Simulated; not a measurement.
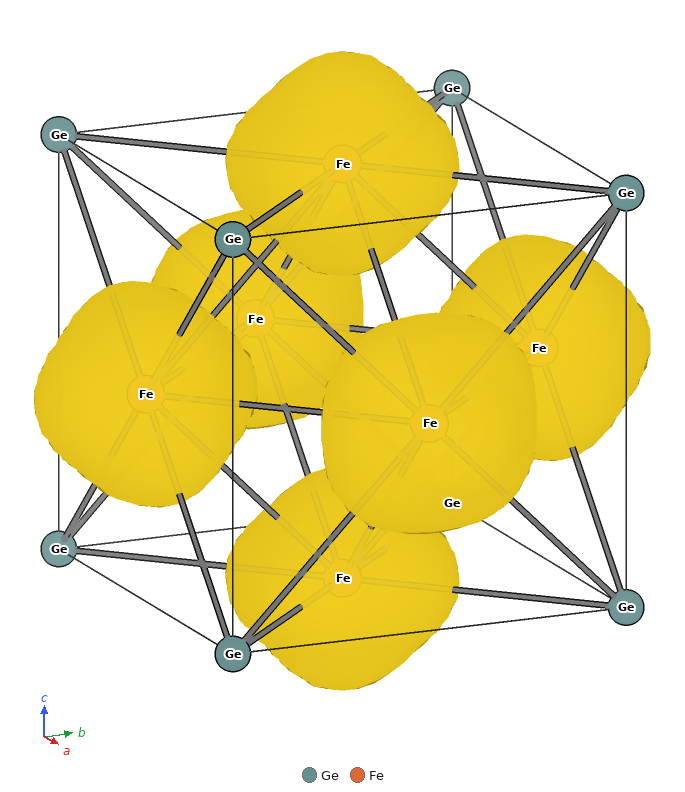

Figure 1: Fe₃Ge. Isosurfaces of the magnetisation density (up minus down) at +0.1 (yellow) and −0.1 e/Å³ (cyan), seen slightly off an axis. Sticks mark near contacts.

Space group Pm-3m; a cell that goes back to a database of computed crystals (as listed there, or changed since), not necessarily the ambient phase; spin-polarised.

Computed with Kohn-Sham DFT of a periodic cell, r2SCAN, built-in PAW.

```
Ge Fe
1.0
     3.68474    0.00000    0.00000
     0.00000    3.68474    0.00000
     0.00000    0.00000    3.68474
Ge Fe
1 3
Direct
  0.00000 0.00000 0.00000
  0.50000 0.00000 0.50000
  0.50000 0.50000 0.00000
  0.00000 0.50000 0.50000
```

**Describe the spin distribution.**

The largest spin moments sit on Fe: +2.8 μB (×3) in one cell of 4 atoms, with smaller moments on other sites: Ge (up to −0.13 μB): parallel moments (a ferromagnetic arrangement) in this solution. The cell of the calculation (4 atoms) carries 8.0 μB of net spin moment. Only one sign reaches the isovalue.

A run of the r2SCAN single point behind this (4 atoms in its input) took 6.3 s of wall time on 2 threads of Intel Xeon 6975P-C (Granite Rapids), with a peak memory of 0.55 GiB. The host was shared, and the program was a development build.
